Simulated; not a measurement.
**What a change does: geometry relaxation on SnO2**

System: SnO2 (6 atoms in the cell).
Method of the first run: Kohn-Sham DFT of a periodic cell, LDA, built-in PAW, no spin polarisation.

The structure derives from an entry of the Crystallography Open Database. Text and figures count atoms from 1; the logs count them from 0 in places.

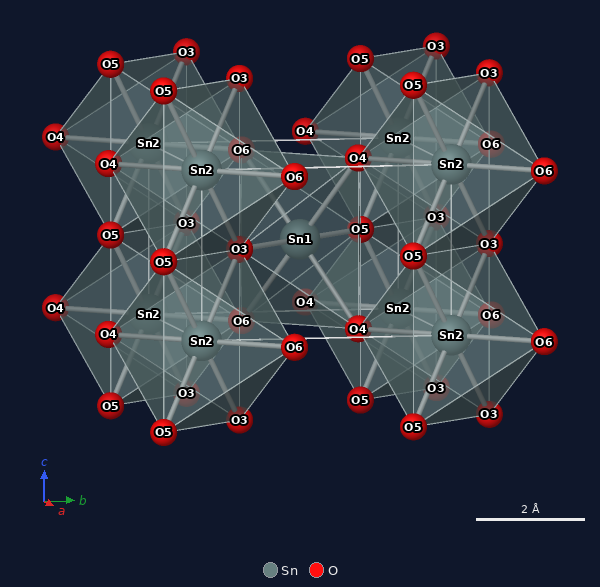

Figure 1. The structure as given in the input (polyhedral view of the cell of the calculation, seen slightly off an axis; polyhedra are completed across the faces of the cell; atoms are numbered from 1 in the order of the input).

## The input, the first run
```yaml
crystal:
  lattice:
    - [4.738, 0.0, 0.0]
    - [0.0, 4.738, 0.0]
    - [0.0, 0.0, 3.1865]
  atoms:
    - { symbol: Sn, position: [0.5, 0.5, 0.5] }
    - { symbol: Sn, position: [0.0, 0.0, 0.0] }
    - { symbol: O, position: [0.8071, 0.1929, 0.5] }
    - { symbol: O, position: [0.6929, 0.6929, 0.0] }
    - { symbol: O, position: [0.1929, 0.8071, 0.5] }
    - { symbol: O, position: [0.3071, 0.3071, 0.0] }
hamiltonian:
  xc: lda
  pseudopotentials: { kind: paw }
kpoints:
  mp_grid: { grid: [6, 6, 8] }
scf:
  occupations: { method: fermi_dirac, width: 0.05 }
output:
  forces: true
  stress: true
  eigenvalues: true
relax:
  f_tol: 0.01
  max_steps: 40
  cell: { stress_tol: 0.05 }
```

Launched with:
```bash
dft run input.yaml --threads 2 --pin off --max-ram 5632MiB --backend cpu --events-out ev --progress --plain --runs-dir out
```

Hardware: 2 threads of Intel Xeon (Sapphire Rapids), 128 GiB of memory available, shared host.

## Output, shortened to warnings, some set-up lines, iterations and results (the first run)
```
Basis set: ecut = 420 eV, 1411 PW (Γ)
Symmetry: 16 space group operations
k-points: 50 of 288
Initial density: superposition of atomic densities (neutral atoms: chi_scale 0, normalization atom), corrected by the library's trained network
[...]
SCF iter   1: F=—  HF=-13980.423391 eV  |F-HF|=—  |Δ(HF+E_count)|=         —  Δρ=1.88e-2  dr2=2.11e-1  ethr=1.77e-3  ⟨swp⟩=6.0  Hψ=7003  notcnv=0  defer=6
SCF iter   2: F=—  HF=-13980.362054 eV  |F-HF|=—  |Δ(HF+E_count)|=   6.13e-2  Δρ=4.91e-3  dr2=6.82e-3  ethr=4.06e-4  ⟨swp⟩=2.3  Hψ=2774  notcnv=0  defer=88
SCF iter   3: F=—  HF=-13980.359651 eV  |F-HF|=—  |Δ(HF+E_count)|=   2.40e-3  Δρ=2.11e-3  dr2=1.71e-3  ethr=1.31e-5  ⟨swp⟩=2.6  Hψ=2755  notcnv=0  defer=88
SCF iter   4: F=—  HF=-13980.359097 eV  |F-HF|=—  |Δ(HF+E_count)|=   5.54e-4  Δρ=3.68e-4  dr2=6.97e-5  ethr=3.29e-6  ⟨swp⟩=2.0  Hψ=2734  notcnv=0  defer=88
SCF iter   5: F=—  HF=-13980.359095 eV  |F-HF|=—  |Δ(HF+E_count)|=   1.92e-6  Δρ=7.55e-5  dr2=2.95e-6  ethr=1.34e-7  ⟨swp⟩=1.3  Hψ=1703  notcnv=0  defer=88
[... 35 lines ...]
SCF iter   2: F=—  HF=-13980.362861 eV  |F-HF|=—  |Δ(HF+E_count)|=   2.88e-7  Δρ=1.84e-6  dr2=1.93e-9  ethr=9.38e-12  ⟨swp⟩=3.1  Hψ=3531  notcnv=0
SCF iter   3: F=—  HF=-13980.362861 eV  |F-HF|=—  |Δ(HF+E_count)|=  1.38e-10  Δρ=9.43e-7  dr2=4.94e-10  ethr=3.71e-12  ⟨swp⟩=2.2  Hψ=1988  notcnv=0
SCF iter   4: F=-13980.362861 eV  HF=-13980.362861 eV  |F-HF|=1.46e-11  |Δ(HF+E_count)|=  2.91e-11  Δρ=2.21e-7  dr2=3.24e-11  ethr=1.00e-12  ⟨swp⟩=3.4  Hψ=6291  notcnv=0
SCF 7 converged in 4 iterations: F = -13980.362861 eV  dr2 = 3.24e-11
relax step   7: F+E_penalty+E_count = -13980.36286144 eV  Δ(F+E_penalty+E_count) = +1.285e-4 eV  max|allowed force component| = 4.413e-6 eV/Å  Δτ_max = 0.0000 Å  P = -0.004 …
basis re-selected at this cell: Δ(F+E_penalty+E_count) = +1.285e-4 eV, ΔP = -0.002 GPa vs the last step (what re-selecting the basis moved, of the pressure what is left beyond the Pulay correction that the steps carried, after the strain that the cell walked since its last selection, with what the …
SCF converged after 4 iterations
Free energy (F): -13980.362861 eV
Harris-Foulkes:  -13980.362861 eV  (|F-HF|=1.46e-11)
Internal energy: -13980.362861 eV  (E = F + TS)
E sigma→0 (E₀):  -13980.362861 eV
Entropy (-TS):   -0.000000 eV (-0.000 meV/atom)
Fermi energy:    9.836353 eV
--- Per-component energies (eV) ---
  E_band       = -127.161850
  E_kinetic    = 1081.632214
  E_local      = -2850.532839  (includes V_loc(G=0)·N_el)
  E_nonlocal   = 151.070270
  E_hartree    = 1475.024305
  E_xc         = -1042.092263
  E_vxc        = -564.547062  (∫ρ·V_xc dr)
  E_paw        = -8602.798949  (= ΣΔE_a)
  E_vpaw       = -894.843152  (= ΣTr[D̂ρ^β])
  E_aug_tail   = 0.010192  (compensation charges beyond the density's cutoff)
  E_ewald      = -4193.913273
  E_core_change = 1.237482  (= ΣΔE_core)
  E_smearing   = -0.000000  (= −TS)
  E_closure    = -0.000000  (closes the sum)
  Σ components = -13980.362861   (vs F -13980.362861, Δ=0.00e0)
--- Forces (eV/Å), atoms counted from 1 ---
  atom   1  Sn     0.00000000    -0.00000000     0.00000000
  atom   2  Sn     0.00000000     0.00000000     0.00000000
  atom   3  O     -0.00000441     0.00000441     0.00000000
  atom   4  O      0.00000441     0.00000441    -0.00000000
  atom   5  O      0.00000441    -0.00000441    -0.00000000
  atom   6  O     -0.00000441    -0.00000441     0.00000000
  max |Σ_I F_I| component: 3.47e-18 eV/Å
--- Stress (GPa, compression-positive) ---
       -0.004617      -0.000000       0.000000
       -0.000000      -0.004617       0.000000
        0.000000       0.000000      -0.001778
  P = ⅓ Tr σ = -0.0037 GPa (-0.037 kbar)
--- Relaxed structure (5 steps of the walk, 5 accepted, 2 SCFs on fresh bases) ---
  F+E_penalty+E_count = -13980.36286144 eV   max|allowed force component| = 4.413e-6 eV/Å   (the final SCF, on the basis selected at the relaxed cell)
  cell:  # Å, volume = 71.1477 Å³
    - [4.722279432314748, 6.869380166361402e-34, -1.428834009519014e-33]
    - [6.31982975305249e-34, 4.722279432314748, -5.495504133089122e-34]
[...]
```

The second run used a changed input.

## The two runs side by side

| quantity | the first run | the second run |
| --- | --- | --- |
| outcome | converged | converged |
| free energy per atom (eV) | −2330.0605 | −2386.3282 |
| gap on the mesh (eV) | 1.16 | 0.68 |
| pressure (GPa) | 0.00 | 0.02 |
| volume per atom (Å³) | 11.86 | 12.58 |
| largest force (eV/Å) | 0.000 | 0.001 |
| SCF iterations | 31 | 35 |
| irreducible k-points | 50 | 50 |
| wall time (shared host) | 15 s | 20 s |

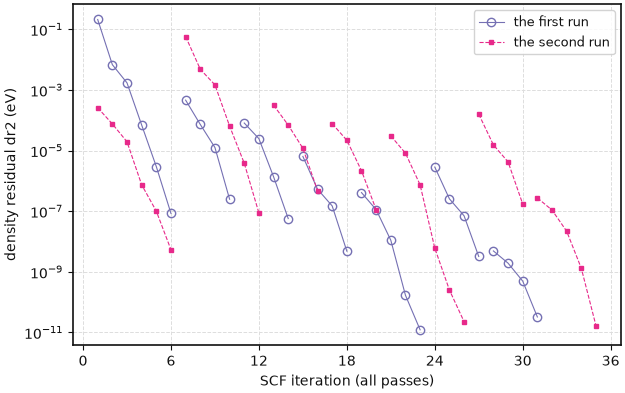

Figure 2. Convergence of the two runs: density residual dr2 against the SCF iteration. A break in a curve parts two SCF passes. The first run takes 31 iterations in all, and the second run takes 35.

Which change of the input explains these differences?

The change (lines with − go, lines with + come):
```diff
-  xc: lda
+  xc: pbe
```

The total energies belong to different methods, so their difference says nothing on which is more stable or more accurate. The gap on the mesh goes from 1.16 to 0.68 eV. The volume per atom goes from 11.86 to 12.58 Å³. The functional changes from LDA to PBE. The SCF takes 35 iterations over all geometry steps against 31.

## Output, shortened to warnings, some set-up lines, iterations and results (the second run)
```
Basis set: ecut = 420 eV, 1411 PW (Γ), exchange–correlation on 64×64×48 points (8 copies of the dense FFT grid, shifted against one another)
Symmetry: 16 space group operations
k-points: 50 of 288
Initial density: superposition of atomic densities (neutral atoms: chi_scale 0, normalization atom), corrected by the library's trained network
[...]
SCF iter   1: F=—  HF=-14317.837576 eV  |F-HF|=—  |Δ(HF+E_count)|=         —  Δρ=1.09e-3  dr2=2.59e-4  ethr=1.77e-3  ⟨swp⟩=6.0  Hψ=7024  notcnv=0  defer=6
SCF iter   2: F=—  HF=-14317.839253 eV  |F-HF|=—  |Δ(HF+E_count)|=   1.68e-3  Δρ=5.86e-4  dr2=7.57e-5  ethr=4.99e-7  ⟨swp⟩=2.8  Hψ=3512  notcnv=0  defer=11
SCF iter   3: F=—  HF=-14317.839515 eV  |F-HF|=—  |Δ(HF+E_count)|=   2.62e-4  Δρ=1.89e-4  dr2=1.95e-5  ethr=1.46e-7  ⟨swp⟩=2.9  Hψ=2779  notcnv=0  defer=11
SCF iter   4: F=—  HF=-14317.839522 eV  |F-HF|=—  |Δ(HF+E_count)|=   7.41e-6  Δρ=4.60e-5  dr2=7.44e-7  ethr=3.75e-8  ⟨swp⟩=2.0  Hψ=2120  notcnv=0  defer=11
SCF iter   5: F=—  HF=-14317.839523 eV  |F-HF|=—  |Δ(HF+E_count)|=   1.08e-6  Δρ=1.69e-5  dr2=1.00e-7  ethr=1.43e-9  ⟨swp⟩=2.0  Hψ=2601  notcnv=0  defer=11
[... 39 lines ...]
SCF iter   3: F=—  HF=-14317.969250 eV  |F-HF|=—  |Δ(HF+E_count)|=   4.61e-6  Δρ=6.99e-6  dr2=2.18e-8  ethr=2.09e-10  ⟨swp⟩=2.0  Hψ=2139  notcnv=0
SCF iter   4: F=—  HF=-14317.969250 eV  |F-HF|=—  |Δ(HF+E_count)|=   3.88e-8  Δρ=2.32e-6  dr2=1.30e-9  ethr=4.18e-11  ⟨swp⟩=2.0  Hψ=2194  notcnv=0
SCF iter   5: F=-14317.969250 eV  HF=-14317.969250 eV  |F-HF|=8.73e-11  |Δ(HF+E_count)|=   3.97e-8  Δρ=1.98e-7  dr2=1.66e-11  ethr=1.00e-12  ⟨swp⟩=4.0  Hψ=7235  notcnv=0
SCF 7 converged in 5 iterations: F = -14317.969250 eV  dr2 = 1.66e-11
relax step   7: F+E_penalty+E_count = -14317.96924995 eV  Δ(F+E_penalty+E_count) = -1.110e-3 eV  max|allowed force component| = 4.544e-4 eV/Å  Δτ_max = 0.0000 Å  P = +0.023 …
basis re-selected at this cell: Δ(F+E_penalty+E_count) = -1.110e-3 eV, ΔP = +0.011 GPa vs the last step (what re-selecting the basis moved, of the pressure what is left beyond the Pulay correction that the steps carried, after the strain that the cell walked since its last selection, with what the …
SCF converged after 5 iterations
Free energy (F): -14317.969250 eV
Harris-Foulkes:  -14317.969250 eV  (|F-HF|=8.73e-11)
Internal energy: -14317.969241 eV  (E = F + TS)
E sigma→0 (E₀):  -14317.969246 eV
Entropy (-TS):   -0.000009 eV (-0.001 meV/atom)
Fermi energy:    9.098407 eV
--- Per-component energies (eV) ---
  E_band       = -154.615781
  E_kinetic    = 1078.005855
  E_local      = -2963.173176  (includes V_loc(G=0)·N_el)
  E_nonlocal   = 133.838018
  E_hartree    = 1523.810059
  E_xc         = -1053.242699
  E_vxc        = -561.658503  (∫ρ·V_xc dr)
  E_paw        = -8928.357144  (= ΣΔE_a)
  E_vpaw       = -889.258002  (= ΣTr[D̂ρ^β])
  E_aug_tail   = 0.009863  (compensation charges beyond the density's cutoff)
  E_ewald      = -4108.860018
  E_smearing   = -0.000009  (= −TS)
  E_closure    = -0.000000  (closes the sum)
  Σ components = -14317.969250   (vs F -14317.969250, Δ=0.00e0)
--- Forces (eV/Å), atoms counted from 1 ---
  atom   1  Sn    -0.00000000    -0.00000000     0.00000000
  atom   2  Sn    -0.00000000    -0.00000000     0.00000000
  atom   3  O      0.00045442    -0.00045442     0.00000000
  atom   4  O     -0.00045442    -0.00045442    -0.00000000
  atom   5  O     -0.00045442     0.00045442    -0.00000000
  atom   6  O      0.00045442     0.00045442     0.00000000
  max |Σ_I F_I| component: 3.47e-18 eV/Å
--- Stress (GPa, compression-positive) ---
        0.031322      -0.000000       0.000000
       -0.000000       0.031322       0.000000
        0.000000       0.000000       0.005740
  P = ⅓ Tr σ = 0.0228 GPa (0.228 kbar)
--- Relaxed structure (5 steps of the walk, 5 accepted, 2 SCFs on fresh bases) ---
  F+E_penalty+E_count = -14317.96924995 eV   max|allowed force component| = 4.544e-4 eV/Å   (the final SCF, on the basis selected at the relaxed cell)
  cell:  # Å, volume = 75.4519 Å³
    - [4.827005338806302, 4.945953719780209e-34, -6.5259093339516065e-34]
    - [4.945953719780209e-34, 4.827005338806302, -1.6486512399267366e-34]
[...]
```
